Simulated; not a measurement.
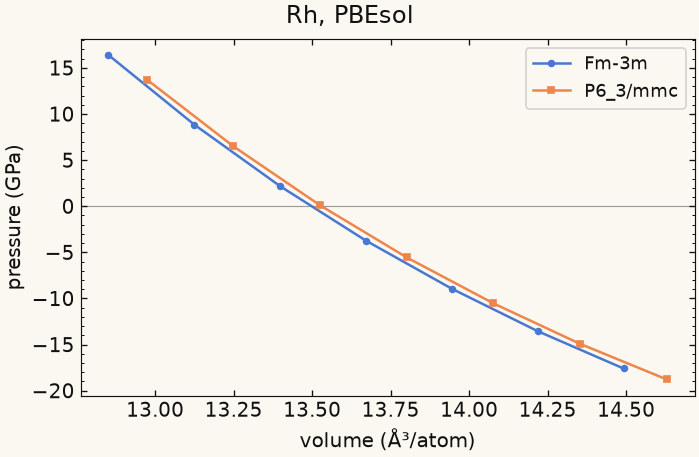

The plot gives the computed pressure against volume, with one curve for each structure, for Rh.

How it was computed, with an electronic-structure code: all-electron LAPW DFT, no spin polarisation; energies at scaled volumes of the given cell, shape and fractions fixed, counted from the fit's minimum, third-order Birch-Murnaghan fit. Level: PBEsol.

```csv
setting,value
occupations,Fermi–Dirac
smearing width,0.05 eV
potentials,"all electron LAPW, scalar relativistic"
```

Settings that differ: Fm-3m: k mesh 12×12×12; P6_3/mmc: k mesh 11×11×3.

Tabulate the plotted points.

Fm-3m:
```tsv
volume (Å³/atom)	pressure (GPa)
12.85	16.40
13.12	8.85
13.40	2.17
13.67	-3.74
13.94	-8.95
14.22	-13.55
14.49	-17.60
```

P6_3/mmc:
```tsv
volume (Å³/atom)	pressure (GPa)
12.97	13.74
13.25	6.49
13.53	0.09
13.80	-5.56
14.08	-10.54
14.35	-14.93
14.63	-18.79
```

Of two timed runs behind this (PBEsol equation of state), the shorter took 49 s of wall time and the longer 2.8 min, on 1 to 2 threads of Arm Neoverse V2. The hosts were shared, and the program was a development build.
